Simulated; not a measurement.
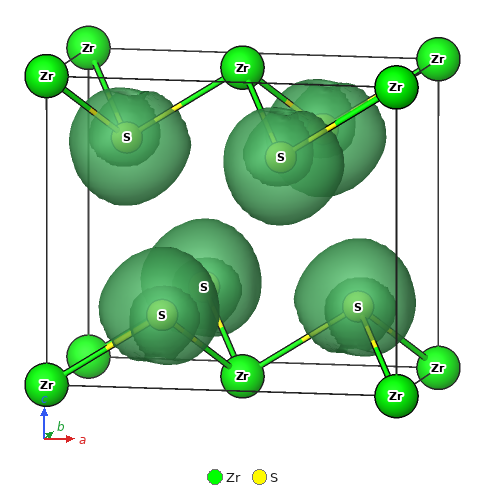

ZrS$_{2}$. Isosurface of the ELF at 0.8 (green), seen slightly off an axis. Only the valence region is drawn (cores and ρ < 0.01 e/Å³ removed). Sticks mark near contacts.

Space group C2/m; a structure from a database of computed crystals, not necessarily the ambient phase; started from the database structure prototype, which need not be the ambient phase; changed on purpose from its base cell (uniaxial y strain +5.6%); computed pressure about −3 GPa in this cell.

Computed with DFT, HSE06, plane waves, PAW.

In a PAW calculation such maps are meaningful between the atoms, not at the nuclei.

The calculation's input:

```
crystal:
  lattice:
    - [3.6743619249, 0.0, 0.0]
    - [-1.8371809625, 3.361560689, 0.0]
    - [0.0, 0.0, 5.8571358083]
  atoms:
    - { symbol: Zr, position: [0.0, 0.0, 0.0] }
    - { symbol: S, position: [0.6695485525, 0.3390971049, 0.7616449959] }
    - { symbol: S, position: [0.3304514475, 0.6609028951, 0.2383550041] }
kpoints:
  mp_grid: { grid: [6, 6, 4] }
  band_path:
    path:
      - [0.0, 0.0, 0.0]
      - [0.5, 0.0, 0.0]
      - [0.3333333333, 0.3333333333, 0.0]
      - [0.0, 0.0, 0.5]
      - [0.5, 0.0, 0.5]
      - [0.3333333333, 0.3333333333, 0.5]
      - [-0.098958, 0.046875, 0.0]
      - [0.0, 0.5, 0.5]
    npoints: 1
hamiltonian:
  xc: hse06
scf:
  occupations: { method: fixed }
  n_extra_bands: 4
output:
  forces: true
  stress: true
  eigenvalues: true
  write_density: true
  write_potential: true
  elf: true
  volumetric_format: npy
```

Command:

```sh
dft run input.yaml --threads 4 --pin off --max-ram 5529MiB --backend cpu --events-out ev --progress --plain --runs-dir out
```

Below, planes, directions and counts refer to the conventional cell (a = 6.72 Å, b = 3.67 Å, c = 5.86 Å, α = 90.00°, β = 90.00°, γ = 90.00°).

Q: What do the ELF domains correspond to?

A: At this value the surface marks out four regions wrapped around S (the valence shell of each), counted in one cell of 6 atoms. Any copies at cell faces, edges or corners count once. Along the contacts the grid gives the following. Zr–S (2.57 Å): the ELF peaks at about 0.85 in the valence shell of S, 0.8 Å from its nucleus, and is about 0.40 at the midpoint. Zr–S (2.62 Å): the ELF peaks at about 0.85 in the valence shell of S, 0.9 Å from its nucleus, and is about 0.40 at the midpoint.

Q: Does the calculation make it a metal, or give it a gap?

A: It is gapped, with a Kohn–Sham gap of 1.8 eV on the k-point mesh (the band edges may lie off the mesh, which would make the gap smaller).

The HSE06 single point behind this (3 atoms in its input) needed 51 s of wall time on 4 threads of Arm Neoverse V2, with a peak memory of 2.1 GiB. The host was shared, so the time is rough. The program was a development build.
